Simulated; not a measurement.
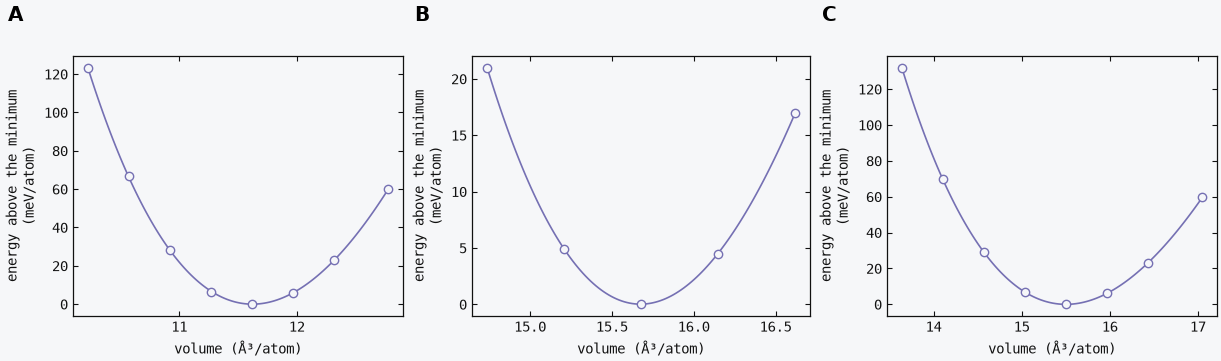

Each panel shows the energy above the minimum against volume for one of these solids: FeSe₂, Pnnm (No. 58); ScF₃, Pm-3m (No. 221); SnO₂, Pbcn (No. 60).

Computed with an electronic-structure code: third-order Birch-Murnaghan fit to density functional energies at scaled volumes of the given relaxed cell, shape and atoms relaxed at each volume (as far as symmetry leaves them free); energies count from the fitted minimum; plane waves with PAW datasets, Γ-centred k mesh. Level: LDA, no spin polarisation.

Question: Match the panels to the solids.

Answer: A is SnO₂ (energy above the minimum from −0.1 meV/atom to 123.1 meV/atom, V0 11.62 Å³/atom, B0 194 GPa); B is ScF₃ (energy above the minimum from 0.0 meV/atom to 21.0 meV/atom, V0 15.67 Å³/atom, B0 107 GPa); C is FeSe₂ (energy above the minimum from 0.0 meV/atom to 131.9 meV/atom, V0 15.5 Å³/atom, B0 148 GPa).

For FeSe₂, limits of the calculation: a crossing between the sampled k points may be missed; run without spin, though Fe often carries a moment.

For SnO₂, limits of the calculation: a crossing between the sampled k points may be missed.

Wall-clock times with 4 to 12 atoms in the input, where recorded: LDA cell relaxation (3 runs), 20 s to 2.5 min each; LDA fixed-volume relaxation (18 runs), 8 s to 3.3 min each. They ran on 1 to 2 threads of Arm Neoverse V1 or Arm Neoverse V2. The times give a sense of scale, and aren't a controlled comparison. The hosts were shared, and the program was a development build.
